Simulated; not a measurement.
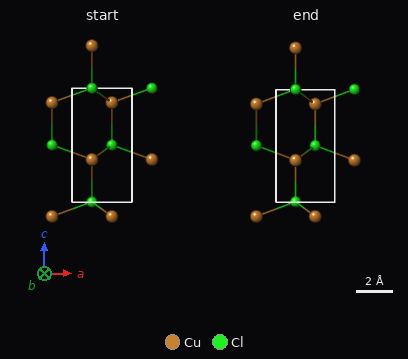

The structure of crystalline CuCl (a generated structure, set up in P6_3mc) before (left) and after (right) a relaxation, at one scale.

The picture is a ball-and-stick view of the cell of the calculation, seen along the b axis.

Case: I → Cl on all its sites, cell and atoms relaxed.

Computed with DFT PBE, scalar-relativistic, plane waves, PAW. Set-up: plane-wave cutoff 420 eV; k-point mesh 12 × 12 × 6; occupations gaussian; smearing width 0.02 eV; no spin polarisation; cell and atoms relaxed; force threshold 0.01 eV/Å; at most 60 steps.

> Summarise the run.

The energy falls by 6.7 meV per atom in 4 accepted moves (5 points after the start). Largest force component: 0.012 eV/Å at the start, 0.00073 eV/Å at the end. The pressure goes from −2.05 to 0.02 GPa. At 1 point the geometry stayed and the basis and grid were re-selected for the new cell (energy shift of 0.4 meV per atom at most each time). The largest moves relative to the cell, 0.011 Å, are those of Cu and Cl atoms. Largest moves by element: Cu 0.011 Å, Cl 0.011 Å. The volume changes by −4.7 %, with a = b 3.888 → 3.819 Å (−1.8 %), c 6.398 → 6.318 Å (−1.3 %). Some distances before and after: Cl–Cu 2.385 → 2.333 Å, Cl–Cu 2.388 → 2.355 Å. The space group stays P6_3mc (No. 186). Cost: 91 s on 1 thread of Arm Neoverse V2, on a shared host, peak memory 0.42 GiB.
